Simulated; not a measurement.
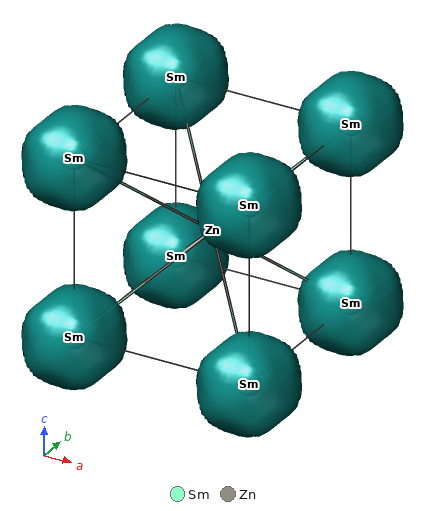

*SmZn. Isosurface of the magnetisation density (up minus down) at +0.15 e/Å³ (teal), seen at an oblique angle. Sticks mark near contacts.*

Space group Pm-3m; computed pressure about 3 GPa in this cell; the SCF solution may not be the lowest one; no Hubbard U on the f states and no spin–orbit coupling; the program warned that an open shell was started evenly filled; spin-polarised.

Method: Kohn-Sham DFT of a periodic cell, PBE, built-in PAW.

Describe the spin distribution.

The spin density sits on Sm: +5.6 μB in one cell of 2 atoms: parallel moments, as they must be, since the calculation's own cell holds one magnetic site. The cell of the calculation (2 atoms) carries 5.9 μB of net spin moment.

Timing: the PBE single point behind this (2 atoms in its input) needed 5.8 s on 2 threads of Arm Neoverse V1, with a peak memory of 0.33 GiB. The host was shared, and the program was a development build.
